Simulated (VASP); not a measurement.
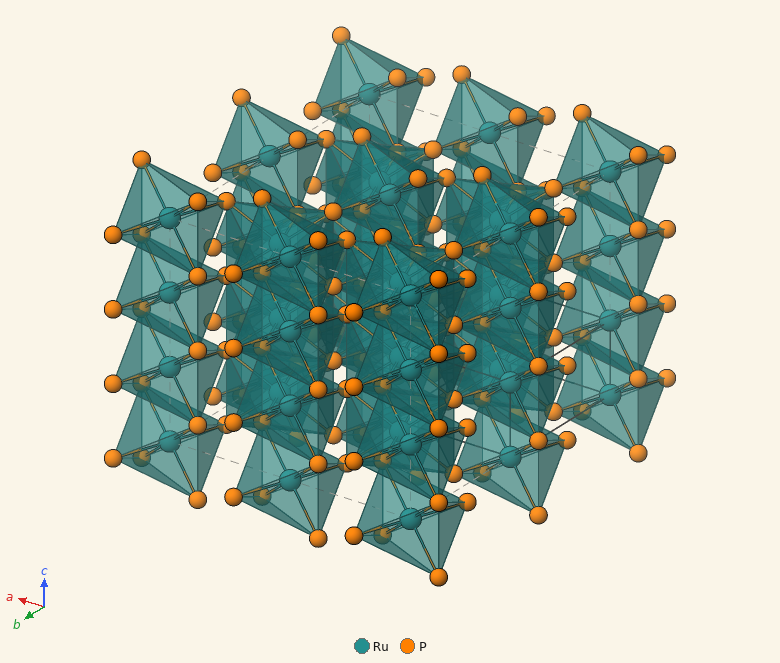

Polyhedra are drawn about Ru (bonds: P–Ru below 2.7 Å); other atoms are plain spheres.

P₂Ru (space group Pnnm, No. 58): an entry of the Crystallography Open Database, as set up for an electronic-structure calculation.

Q: What figure surrounds each Ru atom, and what does it share with the other drawn polyhedra?

A: Ru: RuP6 octahedron, sharing corners with eight neighbours and edges with two neighbours.

Q: What is the connectivity of the polyhedra: isolated, groups, chains, layers or framework?

A: They form a three-dimensional framework of corner- and edge-sharing octahedra.

Q: How far apart are the centres of linked polyhedra?

A: Centre to centre across a shared corner: 4.16 Å; across a shared edge: 2.87 Å.

Run time: the PBEsol single point behind this (6 atoms in its input) needed 42 s of wall time on 2 MPI ranks of Intel Xeon Platinum 8559C (Emerald Rapids). Launch command: `mpirun -np 2 vasp_std > vasp.out`. The host was shared with other jobs, which can slow a run.
